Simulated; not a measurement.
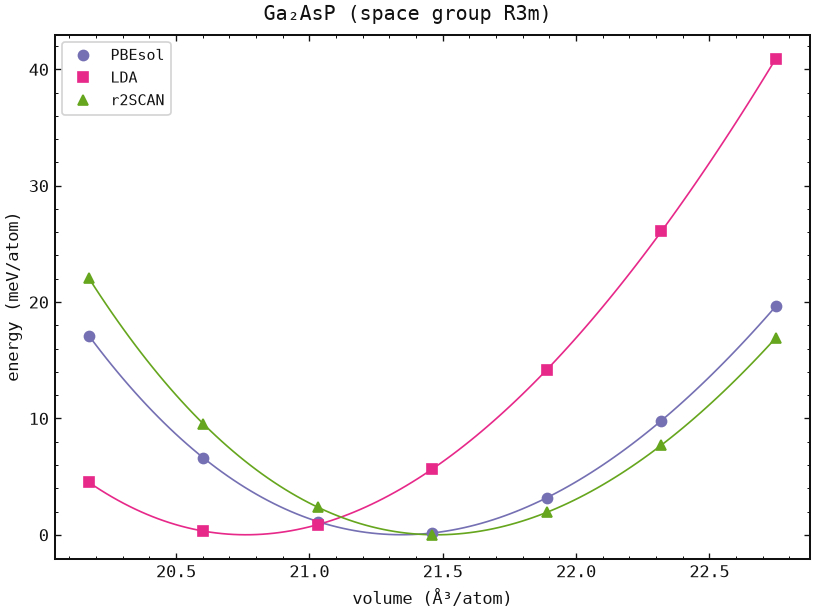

The figure shows the energy against volume, with one curve for each functional, for Ga₂AsP (space group R3m).

How it was computed, with an electronic-structure code: all-electron LAPW DFT, no spin polarisation; energies at scaled volumes of the given cell, shape and fractions fixed, counted from the fit's minimum, third-order Birch-Murnaghan fit. All runs: no spin polarisation.

| setting | value |
| --- | --- |
| k mesh | 8×8×8 |
| occupations | Fermi–Dirac |
| smearing width | 0.05 eV |
| potentials | all electron LAPW, scalar relativistic |

Give the values behind the plot as a table.

PBEsol:
```json
{"volume (Å³/atom)": "20.17", "energy (meV/atom)": "17.09"}
{"volume (Å³/atom)": "20.60", "energy (meV/atom)": "6.61"}
{"volume (Å³/atom)": "21.03", "energy (meV/atom)": "1.12"}
{"volume (Å³/atom)": "21.46", "energy (meV/atom)": "0.15"}
{"volume (Å³/atom)": "21.89", "energy (meV/atom)": "3.19"}
{"volume (Å³/atom)": "22.32", "energy (meV/atom)": "9.81"}
{"volume (Å³/atom)": "22.75", "energy (meV/atom)": "19.65"}
```

LDA:
```json
{"volume (Å³/atom)": "20.17", "energy (meV/atom)": "4.50"}
{"volume (Å³/atom)": "20.60", "energy (meV/atom)": "0.33"}
{"volume (Å³/atom)": "21.03", "energy (meV/atom)": "0.87"}
{"volume (Å³/atom)": "21.46", "energy (meV/atom)": "5.65"}
{"volume (Å³/atom)": "21.89", "energy (meV/atom)": "14.19"}
{"volume (Å³/atom)": "22.32", "energy (meV/atom)": "26.07"}
{"volume (Å³/atom)": "22.75", "energy (meV/atom)": "40.91"}
```

r2SCAN:
```json
{"volume (Å³/atom)": "20.17", "energy (meV/atom)": "22.04"}
{"volume (Å³/atom)": "20.60", "energy (meV/atom)": "9.54"}
{"volume (Å³/atom)": "21.03", "energy (meV/atom)": "2.35"}
{"volume (Å³/atom)": "21.46", "energy (meV/atom)": "0.00"}
{"volume (Å³/atom)": "21.89", "energy (meV/atom)": "1.94"}
{"volume (Å³/atom)": "22.32", "energy (meV/atom)": "7.70"}
{"volume (Å³/atom)": "22.75", "energy (meV/atom)": "16.91"}
```

Keep in mind: shape and atomic fractions are frozen while scaling, which makes layered, chain and framework solids too stiff.

Wall time of the runs with 4 atoms in the input: PBEsol equation of state, 8.2 min; r2SCAN equation of state, 8.3 min; LDA equation of state, 8.3 min. They ran on 2 threads of Arm Neoverse V2. This isn't a like-for-like benchmark. The hosts were shared with other jobs. The program was a development build.
